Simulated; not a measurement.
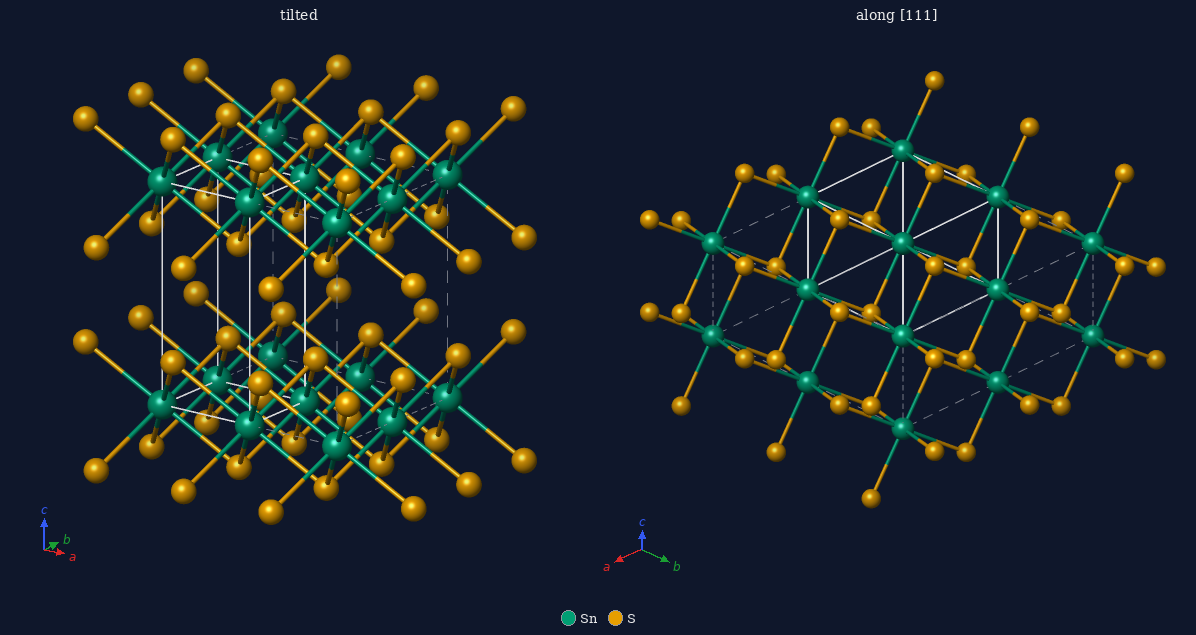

Drawn in the ball-and-stick manner and seen slightly off an axis and along [111]. One conventional unit cell is drawn solid; the view covers 2×2×1 cells. Some neighbours outside the box are added. Cell: a = 3.670 Å, b = 3.670 Å, c = 5.788 Å, α = 90.00°, β = 90.00°, γ = 120.00°.

- Chemical formula SnS2.
- It is primitive hexagonal, space group P-3m1 (No. 164).
- Among the common structure types it is cadmium iodide (CdI₂, 1T) type.
- There are 3 atoms in the cell: 1 Sn, 2 S.
- Sn sits among six S in an octahedral arrangement at about 2.6 Å. S bonds to three Sn in a trigonal pyramidal arrangement at about 2.6 Å.
- The bonds build SnS2 layers parallel to (001).

Origin of the cell: a structure as deposited in the Crystallography Open Database, with elements exchanged, so it need not be a known form of the compound. Earlier steps of the study may have refined or changed the cell and positions. It was run through an electronic-structure code as a DFT input.

The run behind this (3 atoms in its input, 2 SCF iterations) took 6.9 s of wall time on one thread (processor not recorded). The program was a development build.
